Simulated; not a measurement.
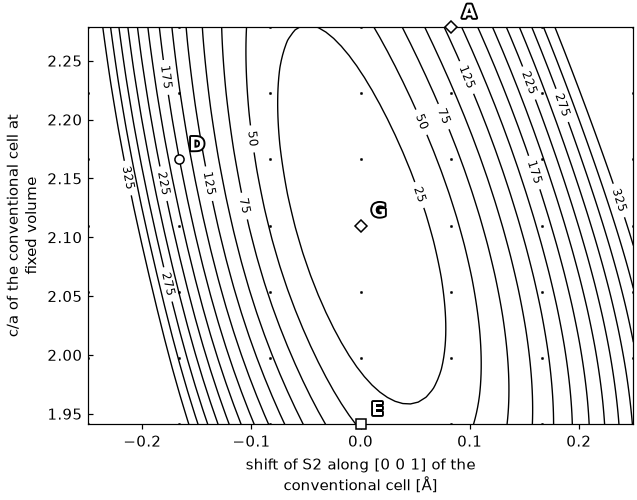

MoS₂ (P-6m2, No. 187; 3 atoms in the cell). 
- The energy is mapped over a free internal coordinate and the cell.
- The first coordinate is: shift of S2 along [0 0 1] of the conventional cell, Cartesian (0 0 1), its symmetry partners moved as symmetry demands (measured in the relaxed cell); the second: c/a of the conventional cell at fixed volume.
- Nothing is relaxed (all other coordinates fixed).
- Grid: 7 × 7 points.
- Points are written as (first, second).
- All energies are given in meV/atom relative to the lowest grid point.
- The band gap closes in part of the range.
- All numbers below come from an electronic-structure code, DFT PBE+D3(BJ), scalar-relativistic, plane waves, PAW. Settings: cutoff 420 eV, k-mesh 12×12×4 in the order of the run's cell vectors, gaussian smearing 0.05 eV, no spin polarisation.

The picture shows contour lines labelled in meV/atom (none above 325), dots at the grid points, lettered points. Between grid points the surface is interpolated.

> Is A the lowest point of the computed grid?

No. A lies 135 meV/atom above the lowest grid point, which is at (0.000 Å, 2.110).

> Rank the lettered points by energy, lowest first.

G (0 meV/atom), E (47 meV/atom), A (135 meV/atom), D (177 meV/atom).

The run behind this (3 atoms in its input) took 4.1 min of wall time on one thread of AMD EPYC 7R43 (Zen 3). Command: `dft run input.yaml --threads 1 --pin off --max-ram 2048MiB --backend cpu --events-out ev --progress --plain --runs-dir out`. The host was shared with other jobs. The program was a development build.
